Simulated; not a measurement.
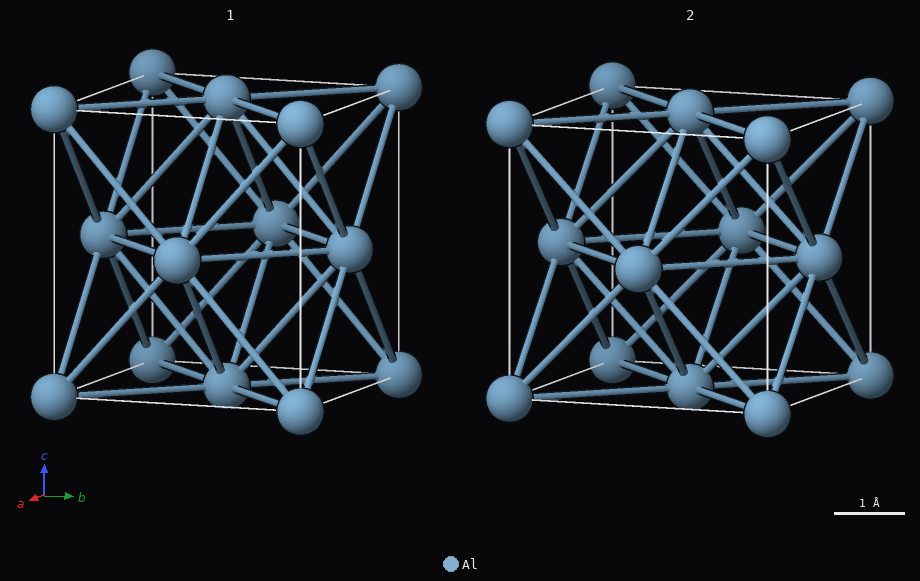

Two geometries of solid Al (set up in Fm-3m): one is the relaxed structure, the other was perturbed away from it. Style: ball-and-stick. Shown: the conventional cell (2 times the calculation's cell), slightly off an axis. Lengths and directions refer to the drawn axes.

Computed with DFT PBEsol, scalar-relativistic, plane waves, PAW. Set-up: plane-wave cutoff 420 eV; k-point mesh 18 × 18 × 14; occupations gaussian; smearing width 0.1 eV; no spin polarisation.

Which is the distorted one, and what does the distortion cost?

Structure 1 is the perturbed one. Biaxial strain in the a–b plane, −4.5 %, is applied. The c axis and the atoms are relaxed. It costs 27.4 meV per atom. The pressure goes from −0.1 to 4.9 GPa. The principal stresses (compression positive) are 0.0 GPa along c and 7.3 GPa across it. The drawn cell changes as follows: a = b 4.015 → 3.835 Å (−4.5 %), c 4.015 → 4.205 Å (+4.7 %); the volume changes by −4.5 %. No atom moves by more than 0.005 Å relative to the cell. Some distances before and after: Al–Al 2.839 → 2.712 to 2.846 Å. The space group (tolerance 0.01 Å) goes from Fm-3m (No. 225) to I4/mmm (No. 139).

Wall times with 2 atoms in the input, where recorded: PBEsol single point, 5.1 s on one thread of Intel Xeon Platinum 8488C (Sapphire Rapids); PBEsol cell relaxation, 19 s on one thread of AMD EPYC 9R14 (Zen 4). Each time covers all that its run computed. The hosts were shared, so the times are rough. The program was a development build.
